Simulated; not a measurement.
# Run report: GeSb₄Te₇, geometry relaxation (part 2 of 3)

The same run, continued: GeSb₄Te₇ (12 atoms in the cell); DFT PBE, scalar-relativistic, plane waves, PAW, no spin polarisation; cutoff 420 eV, 9×9×2 k-mesh, Gaussian smearing of 0.02 eV. The structure derives from a Materials Project entry.

Geometry of the input (Å; fractional positions):
```
4.2893  0.0000  0.0000
-2.1447  3.7146  0.0000
0.0000  0.0000  24.6378
Ge 0.0000  0.0000  0.5000
Sb 0.6667  0.3333  0.9189
Sb 0.3333  0.6667  0.3498
Sb 0.3333  0.6667  0.0811
Sb 0.6667  0.3333  0.6502
Te 0.3333  0.6667  0.8497
Te 0.6667  0.3333  0.1503
Te 0.0000  0.0000  0.7190
Te 0.6667  0.3333  0.4314
Te 0.3333  0.6667  0.5686
Te 0.0000  0.0000  0.0000
Te 0.0000  0.0000  0.2810
```

### Log, continued
```
SCF iter   1: F=—  HF=-79094.108317 eV  |F-HF|=—  |Δ(HF+E_count)|=         —  Δρ=1.98e-4  dr2=6.80e-4  ethr=3.62e-7  ⟨swp⟩=3.0  Hψ=11500  notcnv=0
preconditioner: auto → Resta (q_TF=auto, 2.405 Å⁻¹)  ε∞=4.5  [insulator: Δε(μ)=0.368 eV  Ē_g=8.141 eV  σ=0.020 eV  W_gap=1.00  n_scr=96 (ndim 8)  ℏωp=15.2 eV  f_vac=0.030  D(μ)=0.00/eV (n_scr^D=0)  ε∞_Penn≈4.5]
SCF iter   2: F=—  HF=-79094.108305 eV  |F-HF|=—  |Δ(HF+E_count)|=   1.18e-5  Δρ=1.44e-4  dr2=6.55e-4  ethr=3.62e-7  ⟨swp⟩=1.6  Hψ=2883  notcnv=0
SCF iter   3: F=—  HF=-79094.108272 eV  |F-HF|=—  |Δ(HF+E_count)|=   3.28e-5  Δρ=9.49e-5  dr2=8.10e-5  ethr=3.52e-7  ⟨swp⟩=1.2  Hψ=2692  notcnv=0
SCF iter   4: F=—  HF=-79094.108240 eV  |F-HF|=—  |Δ(HF+E_count)|=   3.22e-5  Δρ=3.98e-5  dr2=3.84e-5  ethr=4.35e-8  ⟨swp⟩=1.8  Hψ=2904  notcnv=0
SCF iter   5: F=—  HF=-79094.108235 eV  |F-HF|=—  |Δ(HF+E_count)|=   5.22e-6  Δρ=1.33e-5  dr2=9.02e-7  ethr=2.07e-8  ⟨swp⟩=1.4  Hψ=2775  notcnv=0
SCF iter   6: F=—  HF=-79094.108057 eV  |F-HF|=—  |Δ(HF+E_count)|=   1.78e-4  Δρ=5.37e-6  dr2=1.47e-7  ethr=4.85e-10  ⟨swp⟩=2.0  Hψ=3763  notcnv=0
SCF iter   7: F=—  HF=-79094.108057 eV  |F-HF|=—  |Δ(HF+E_count)|=   7.41e-8  Δρ=1.46e-6  dr2=9.09e-9  ethr=7.92e-11  ⟨swp⟩=2.0  Hψ=4103  notcnv=0
SCF iter   8: F=-79094.108057 eV  HF=-79094.108057 eV  |F-HF|=5.82e-10  |Δ(HF+E_count)|=   8.85e-9  Δρ=5.03e-7  dr2=1.14e-9  ethr=3.99e-12  ⟨swp⟩=9.8  Hψ=15572  notcnv=0
SCF 5 converged in 8 iterations: F = -79094.108057 eV  dr2 = 1.14e-9
relax step   5: F+E_penalty+E_count = -79094.10805675 eV  Δ(F+E_penalty+E_count) = +2.902e-4 eV  max|allowed force component| = 2.779e-2 eV/Å  Δτ_max = 0.0100 Å  P = +0.107 GPa  Ω = 396.433 Å³  energy of the carried Pulay correction = -6.329e-4 eV  (8 SCF iters, dr2 threshold 7.43e-9 eV, rejected (line search))
Crystal: 12 atoms, lattice volume = 396.885 Å³
Basis set: ecut = 420 eV, 7733 PW (Γ), exchange–correlation on 60×60×360 points (8 copies of the dense FFT grid, shifted against one another)
iter 1 solved again at ethr=3.52e-7 eV; its pass at ethr=3.10e-3 eV (dr2=6.55e-4 eV) is discarded
SCF iter   1: F=—  HF=-79094.108805 eV  |F-HF|=—  |Δ(HF+E_count)|=         —  Δρ=1.83e-4  dr2=6.60e-4  ethr=3.52e-7  ⟨swp⟩=2.8  Hψ=11030  notcnv=0
SCF iter   2: F=—  HF=-79094.108812 eV  |F-HF|=—  |Δ(HF+E_count)|=   7.48e-6  Δρ=1.40e-4  dr2=7.98e-4  ethr=3.52e-7  ⟨swp⟩=1.6  Hψ=2858  notcnv=0
SCF iter   3: F=—  HF=-79094.108771 eV  |F-HF|=—  |Δ(HF+E_count)|=   4.13e-5  Δρ=9.12e-5  dr2=5.17e-5  ethr=3.52e-7  ⟨swp⟩=1.1  Hψ=2691  notcnv=0
SCF iter   4: F=—  HF=-79094.108743 eV  |F-HF|=—  |Δ(HF+E_count)|=   2.79e-5  Δρ=2.99e-5  dr2=2.45e-5  ethr=2.78e-8  ⟨swp⟩=2.0  Hψ=3124  notcnv=0
SCF iter   5: F=—  HF=-79094.108736 eV  |F-HF|=—  |Δ(HF+E_count)|=   7.02e-6  Δρ=1.15e-5  dr2=6.17e-7  ethr=1.32e-8  ⟨swp⟩=1.4  Hψ=2792  notcnv=0
SCF iter   6: F=—  HF=-79094.108560 eV  |F-HF|=—  |Δ(HF+E_count)|=   1.76e-4  Δρ=4.06e-6  dr2=9.39e-8  ethr=3.32e-10  ⟨swp⟩=2.0  Hψ=4213  notcnv=0
SCF iter   7: F=—  HF=-79094.108560 eV  |F-HF|=—  |Δ(HF+E_count)|=   4.13e-8  Δρ=1.29e-6  dr2=7.13e-9  ethr=5.05e-11  ⟨swp⟩=2.0  Hψ=3781  notcnv=0
SCF iter   8: F=—  HF=-79094.108560 eV  |F-HF|=—  |Δ(HF+E_count)|=   9.04e-9  Δρ=4.02e-7  dr2=7.31e-10  ethr=3.83e-12  ⟨swp⟩=2.0  Hψ=3600  notcnv=0
SCF iter   9: F=—  HF=-79094.108560 eV  |F-HF|=—  |Δ(HF+E_count)|=  6.26e-10  Δρ=1.66e-7  dr2=1.30e-10  ethr=1.00e-12  ⟨swp⟩=8.1  Hψ=13801  notcnv=0
SCF iter  10: F=-79094.108560 eV  HF=-79094.108560 eV  |F-HF|=2.91e-11  |Δ(HF+E_count)|=  4.37e-11  Δρ=5.34e-8  dr2=1.35e-11  ethr=1.00e-12  ⟨swp⟩=6.4  Hψ=11111  notcnv=0
SCF 6 converged in 10 iterations: F = -79094.108560 eV  dr2 = 1.35e-11
relax step   6: F+E_penalty+E_count = -79094.10855987 eV  Δ(F+E_penalty+E_count) = -2.129e-4 eV  max|allowed force component| = 2.004e-3 eV/Å  Δτ_max = 0.0011 Å  P = +0.004 GPa  Ω = 396.885 Å³  energy of the carried Pulay correction = -7.064e-4 eV  (10 SCF iters, accepted)
Initial wavefunctions: pseudopotential atomic-orbital guess (no wavefunctions were taken with the density)
iter 1 solved again at ethr=2.58e-7 eV; its pass at ethr=3.10e-3 eV (dr2=4.80e-4 eV) is discarded
SCF iter   1: F=—  HF=-79094.106632 eV  |F-HF|=—  |Δ(HF+E_count)|=         —  Δρ=1.80e-4  dr2=2.83e-6  ethr=2.58e-7  ⟨swp⟩=4.3  Hψ=18183  notcnv=0
SCF iter   2: F=—  HF=-79094.108617 eV  |F-HF|=—  |Δ(HF+E_count)|=   1.99e-3  Δρ=9.11e-5  dr2=7.20e-7  ethr=1.52e-9  ⟨swp⟩=2.0  Hψ=3755  notcnv=0
SCF iter   3: F=—  HF=-79094.109263 eV  |F-HF|=—  |Δ(HF+E_count)|=   6.46e-4  Δρ=5.70e-6  dr2=2.52e-7  ethr=3.87e-10  ⟨swp⟩=2.0  Hψ=3400  notcnv=0
SCF iter   4: F=—  HF=-79094.109265 eV  |F-HF|=—  |Δ(HF+E_count)|=   1.87e-6  Δρ=1.71e-6  dr2=1.35e-8  ethr=1.35e-10  ⟨swp⟩=1.4  Hψ=2777  notcnv=0
SCF iter   5: F=—  HF=-79094.109266 eV  |F-HF|=—  |Δ(HF+E_count)|=   1.94e-7  Δρ=4.94e-7  dr2=1.15e-8  ethr=7.23e-12  ⟨swp⟩=2.0  Hψ=3446  notcnv=0
SCF iter   6: F=—  HF=-79094.109266 eV  |F-HF|=—  |Δ(HF+E_count)|=   5.01e-9  Δρ=2.27e-7  dr2=4.11e-10  ethr=6.17e-12  ⟨swp⟩=1.0  Hψ=2688  notcnv=0
SCF iter   7: F=—  HF=-79094.109266 eV  |F-HF|=—  |Δ(HF+E_count)|=  3.20e-10  Δρ=1.23e-7  dr2=1.44e-10  ethr=1.00e-12  ⟨swp⟩=6.9  Hψ=11492  notcnv=0
SCF iter   8: F=-79094.109266 eV  HF=-79094.109266 eV  |F-HF|=0.00e0  |Δ(HF+E_count)|=  2.04e-10  Δρ=3.76e-8  dr2=9.46e-12  ethr=1.00e-12  ⟨swp⟩=6.0  Hψ=10545  notcnv=0
SCF 7 converged in 8 iterations: F = -79094.109266 eV  dr2 = 9.46e-12
relax step   7: F+E_penalty+E_count = -79094.10926553 eV  Δ(F+E_penalty+E_count) = -7.057e-4 eV  max|allowed force component| = 1.996e-3 eV/Å  Δτ_max = 0.0000 Å  P = +0.003 GPa  Ω = 396.885 Å³  stress off target by 1.10e-2 GPa  SCF on the basis re-selected at this cell (its energy is not comparable with the rows above)  (8 SCF iters)
```

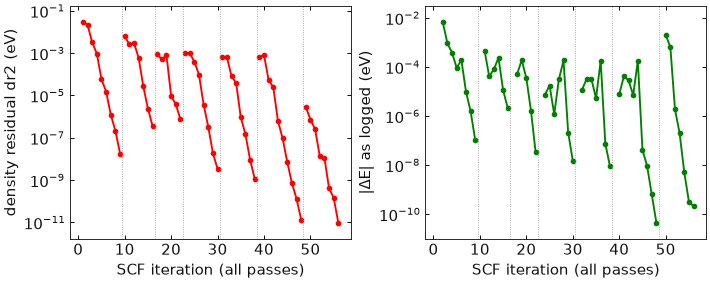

*Convergence of the self-consistent field: density residual dr2 and size of the energy change against the SCF iteration. The dotted lines part the SCF passes of the relaxation: geometry steps, rejected trials and re-solves on a re-selected basis.*

The 7 passes take 6 to 10 iterations each, 56 in all.

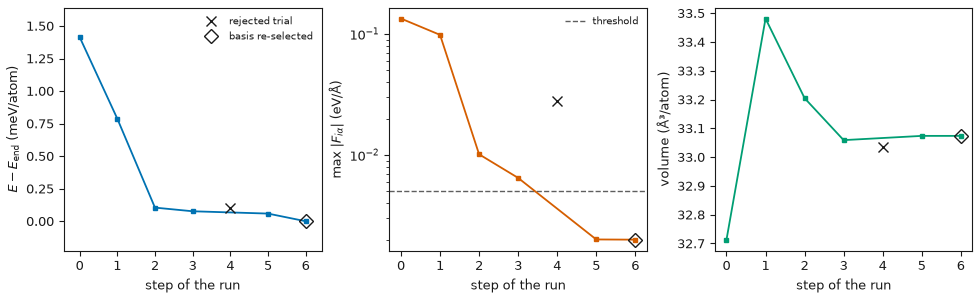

*Progress of the relaxation, step by step (the first geometry is step 0 here and step 1 in the log).*

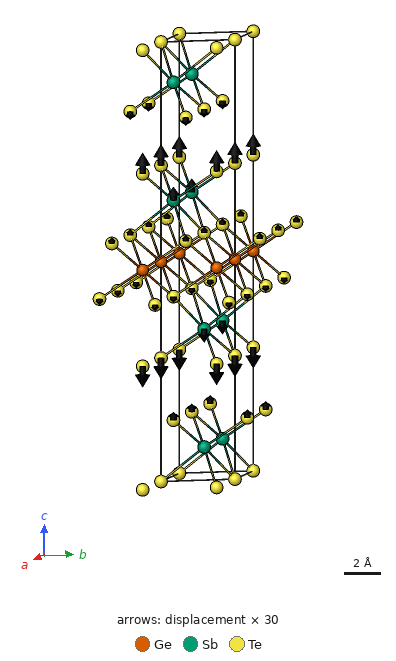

*The starting structure with the displacements (without the part carried along by the change of the cell) as black arrows, magnified 30 times (ball-and-stick view of the cell of the calculation, repeated 2 × 1 × 1, with bonded neighbours outside it, seen slightly off an axis).*

The largest moves relative to the cell, 0.040 Å, are those of Te8 and Te12. Largest moves by element: Te 0.040 Å, Sb 0.026 Å. Ge stays in place. The drawn cell changes as follows: a = b 4.289 → 4.320 Å (+0.7 %), c 24.638 → 24.561 Å (−0.3 %); the volume changes by +1.1 %. Among the contacts that change: Sb3–Te12 3.000 → 3.020 Å, Sb3–Te9 3.190 → 3.209 Å, Ge1–Te10 2.998 → 3.016 Å, Sb2–Te6 3.006 → 3.023 Å. The space group stays P-3m1 (No. 164). After 5 geometry steps the energy has fallen by 1.4 meV per atom. The largest force component goes from 0.13 to 0.002 eV/Å. Pressure: 0.78 GPa at the start and 0.00 GPa at the end. The line search rejected the trial step at point 4 (counted from 0) and went back. A last SCF at the same geometry on a re-selected plane-wave basis shifts the energy by −0.1 meV per atom. (Atoms are counted from 1 in the order of the input.)

```
basis re-selected at this cell: Δ(F+E_penalty+E_count) = -7.057e-4 eV, ΔP = -0.001 GPa vs the last step (what re-selecting the basis moved, of the pressure what is left beyond the Pulay correction that the steps carried, after the strain that the cell walked since its last selection, with what the two solves' SCF thresholds leave and, on support functions, any second-order correction that the steps lacked; it is no measure of the basis error at this ecutwfc). This SCF's stress stands 1.10e-2 GPa from its target on what of the cell is left free (relax.cell.stress_tol is 5.00e-2 GPa) and its largest allowed force component is 2.00e-3 eV/Å (relax.f_tol is 5.00e-3 eV/Å): within both
SCF converged after 8 iterations
Free energy (F): -79094.109266 eV
Harris-Foulkes:  -79094.109266 eV  (|F-HF|=0.00e0)
Internal energy: -79094.109266 eV  (E = F + TS)
E sigma→0 (E₀):  -79094.109266 eV
Fermi energy:    8.631004 eV
--- Per-component energies (eV) ---
  E_band       = -2775.971931
  E_kinetic    = 2191.625857
  E_local      = -19353.674562  (includes V_loc(G=0)·N_el)
  E_nonlocal   = -314.261180
  E_hartree    = 10401.241413
  E_xc         = -1495.996862
  E_vxc        = -1173.246316  (∫ρ·V_xc dr)
  E_paw        = -52945.713006  (= ΣΔE_a)
  E_vpaw       = -4928.897660  (= ΣTr[D̂ρ^β])
  E_aug_tail   = -0.001016  (compensation charges beyond the density's cutoff)
  E_ewald      = -17577.329909
  E_smearing   = -0.000000  (= −TS)
  E_closure    = -0.000000  (closes the sum)
  Σ components = -79094.109266   (vs F -79094.109266, Δ=0.00e0)
--- Forces (eV/Å), atoms counted from 1 ---
  atom   1  Ge     0.00000000    -0.00000000     0.00000000
  atom   2  Sb    -0.00000000     0.00000000     0.00035371
  atom   3  Sb     0.00000000     0.00000000     0.00040006
  atom   4  Sb     0.00000000    -0.00000000    -0.00035371
  atom   5  Sb    -0.00000000    -0.00000000    -0.00040006
  atom   6  Te    -0.00000000    -0.00000000     0.00133113
  atom   7  Te     0.00000000     0.00000000    -0.00133113
  atom   8  Te     0.00000000     0.00000000    -0.00081502
  atom   9  Te     0.00000000    -0.00000000     0.00199579
  atom  10  Te     0.00000000     0.00000000    -0.00199579
  atom  11  Te    -0.00000000     0.00000000     0.00000000
  atom  12  Te     0.00000000    -0.00000000     0.00081502
  max |Σ_I F_I| component: 1.45e-17 eV/Å
--- Stress (GPa, compression-positive) ---
        0.010447       0.000000       0.000000
        0.000000       0.010447       0.000000
        0.000000       0.000000      -0.011038
  P = ⅓ Tr σ = 0.0033 GPa (0.033 kbar)
--- Band table (eV; the first three rows and the last of 24) ---
  k-point 0: bands = ["-28.3672", "-28.3672", "-28.3672", "-28.3672", "-28.3555", "-28.3555", "-28.3555", "-28.3555", "-28.3510", "-28.3509", "-28.3383", "-28.3383", "-28.3383", "-28.3383", "-28.3284", "-28.3284", "-28.3284", "-28.3284", "-28.3245", "-28.3245", "-28.1940", "-28.1880", "-28.1878", "-28.1848", "-28.1848", "-28.1843", "-28.1843", "-28.1835", "-28.1835", "-28.1682", "-28.1682", "-28.1682", "-28.1682", "-28.1531", "-28.1531", "-21.0602", "-21.0602", "-21.0602", "-21.0602", "-21.0582", "-21.0582", "-21.0556", "-21.0556", "-21.0556", "-21.0556", "-21.0484", "-21.0484", "-21.0482", "-21.0482", "-21.0476", "-21.0473", "-21.0444", "-21.0444", "-21.0443", "-21.0443", "-16.3047", "-16.3047", "-16.3024", "-16.2997", "-16.2997", "-4.3763", "-4.2974", "-4.1250", "-3.8015", "-3.3980", "-2.7390", "-2.6776", "-0.0797", "-0.0501", "0.7928", "1.4287", "2.4249", "5.7664", "6.3158", "6.5691", "6.5975", "6.5975", "6.6621", "6.6621", "6.6653", "6.6653", "6.8224", "6.8224", "7.0950", "7.0950", "7.3477", "7.3477", "7.3504", "7.3769", "7.4125", "7.4125", "8.1792", "8.3577", "8.9313", "8.9920", "9.0940", "9.0940", "9.1721", "9.1721", "9.6844", "9.6901", "9.6901", "10.2366", "10.2366", "10.2656", "10.9230", "10.9817", "10.9817", "13.1807", "13.5225", "13.9103", "13.9607"]
  k-point 1: bands = ["-28.3672", "-28.3672", "-28.3672", "-28.3672", "-28.3555", "-28.3555", "-28.3555", "-28.3555", "-28.3510", "-28.3509", "-28.3383", "-28.3383", "-28.3383", "-28.3383", "-28.3284", "-28.3284", "-28.3284", "-28.3284", "-28.3245", "-28.3245", "-28.1940", "-28.1880", "-28.1878", "-28.1848", "-28.1848", "-28.1843", "-28.1843", "-28.1835", "-28.1835", "-28.1682", "-28.1682", "-28.1682", "-28.1682", "-28.1531", "-28.1531", "-21.0602", "-21.0602", "-21.0602", "-21.0602", "-21.0582", "-21.0582", "-21.0556", "-21.0556", "-21.0556", "-21.0556", "-21.0484", "-21.0484", "-21.0482", "-21.0482", "-21.0476", "-21.0473", "-21.0444", "-21.0444", "-21.0443", "-21.0443", "-16.3047", "-16.3047", "-16.3024", "-16.2997", "-16.2997", "-4.3554", "-4.3333", "-4.0928", "-3.8342", "-3.3673", "-2.8130", "-2.6171", "-0.2089", "0.1316", "0.6995", "1.4805", "2.4102", "5.8453", "6.1077", "6.5978", "6.5978", "6.6514", "6.6514", "6.6780", "6.6780", "6.8175", "6.8175", "6.8342", "7.0578", "7.1044", "7.1044", "7.3226", "7.3226", "7.4315", "7.4315", "7.5615", "8.0980", "8.4489", "8.8131", "9.0418", "9.0418", "9.0834", "9.2506", "9.2506", "9.6477", "9.6477", "9.6721", "10.2571", "10.2571", "10.2689", "10.9227", "10.9761", "10.9761", "13.1881", "13.5269", "13.8524", "14.0083"]
```

Cost: a run of the PBE cell relaxation behind this (12 atoms in its input) took 8.5 min of wall time on 4 threads of Intel Xeon at 2.5 GHz (Skylake/Cascade Lake), with a peak memory of 1.8 GiB. Command: `dft run input.yaml --threads 4 --pin off --max-ram 10240MiB --backend cpu --events-out ev --progress --plain --runs-dir out`. The host was shared with other jobs. The program was a development build.
